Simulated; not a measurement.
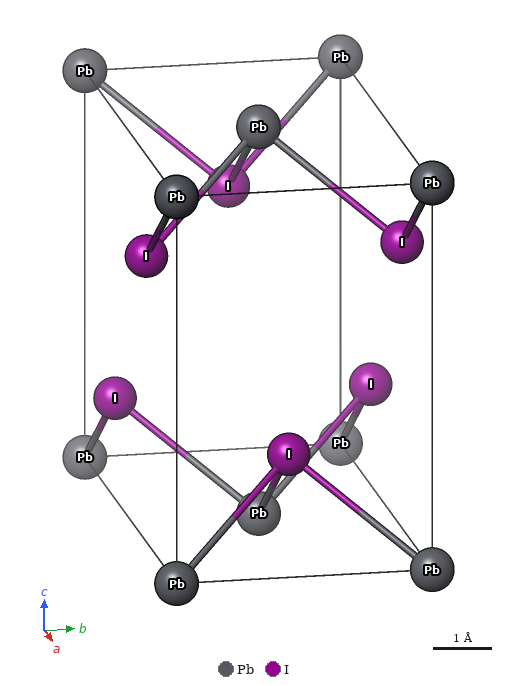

Drawn in the ball-and-stick manner and seen slightly off an axis. The wireframe shows the conventional unit cell.

A stick is drawn for I–Pb up to 3.70 Å (cut-off distances).

What ratio of elements does the structure have?

PbI2. The cell holds 2 Pb, 4 I, counting shared atoms by their share.

What are the crystal system and the lattice centring?

Base-centred monoclinic.

Name the space group.

C2/m (No. 12), with Pb on 2a and I on 4i.

To which atoms is each I bonded?

Three Pb in a trigonal pyramidal arrangement at about 3.2 Å.

Provenance: a structure based on an entry of the Crystallography Open Database. The cell was then strained or its atoms displaced on purpose. It was run through an electronic-structure code as a DFT input.

The PBE single point behind this (3 atoms in its input) took 2.9 s (wall time) on 4 threads of Arm Neoverse V2, with a peak memory of 0.49 GiB. The host was shared with other jobs. The program was a development build.
